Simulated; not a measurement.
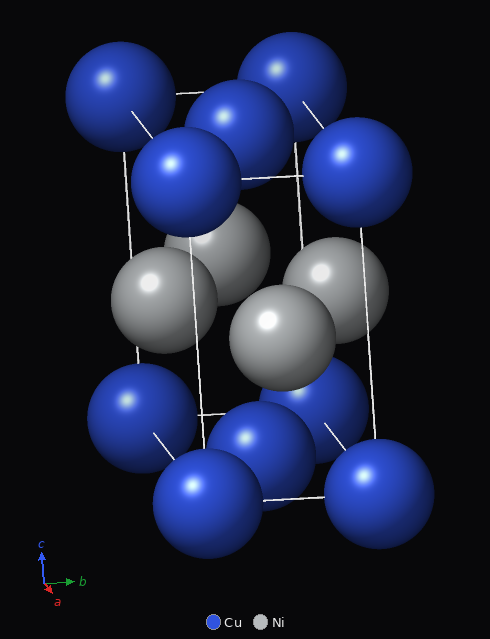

View slightly off an axis, drawn as a spheres-only model. The parallelepiped is the conventional unit cell.

The box has a = 4.33 Å, b = 2.36 Å, c = 4.36 Å, α = 90.00°, β = 109.34°, γ = 90.00°.

What ratio of elements does the structure have?

CuNi. The cell holds 2 Cu, 2 Ni, counting shared atoms by their share.

Lattice type?

Base-centred monoclinic.

Name the space group.

C2/m (No. 12), with Cu on 2a and Ni on 2d.

The initial geometry was a structure listed in the Materials Project. Later steps of the study changed the cell or its atoms. It was set up as input for a calculation with the program.

The PBEsol cell relaxation behind this (6 atoms in its input) lasted 9.1 s of wall time on one thread (processor not recorded). The program was a development build.
